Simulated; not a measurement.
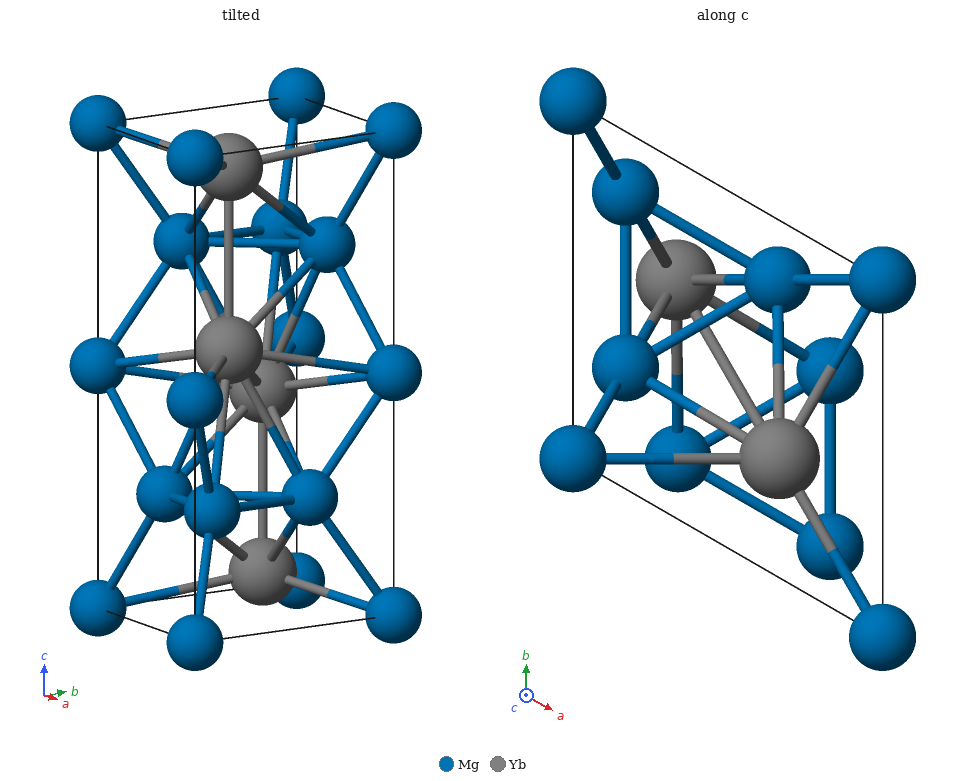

An orthographic ball-and-stick view of the structure, slightly off an axis and along the c axis. Lines trace the edges of the conventional unit cell.

Bond cut-offs: Mg–Mg up to 3.43 Å, Mg–Yb up to 4.00 Å, Yb–Yb up to 4.13 Å (cut-off distances).

### What ratio of elements does the structure have?

YbMg2. The cell holds 4 Yb, 8 Mg, counting shared atoms by their share.

### Identify the Bravais lattice.

Primitive hexagonal.

### Which space group does it belong to?

P6_3/mmc (No. 194), with Mg on 6h, Yb on 4f and Mg on 2a.

### Describe the connectivity.

The bonds build a three-dimensional framework.

Its origin is a structure as deposited in the Crystallography Open Database. Earlier steps of the study may have refined or changed the cell and positions. It was set up as input for a calculation with the program.

Run time: the run behind this (12 atoms in its input) lasted 12 min of wall time on 2 threads of Arm Neoverse V1, with a peak memory of 1 GiB. The host was shared, so the time is rough. The program was a development build.
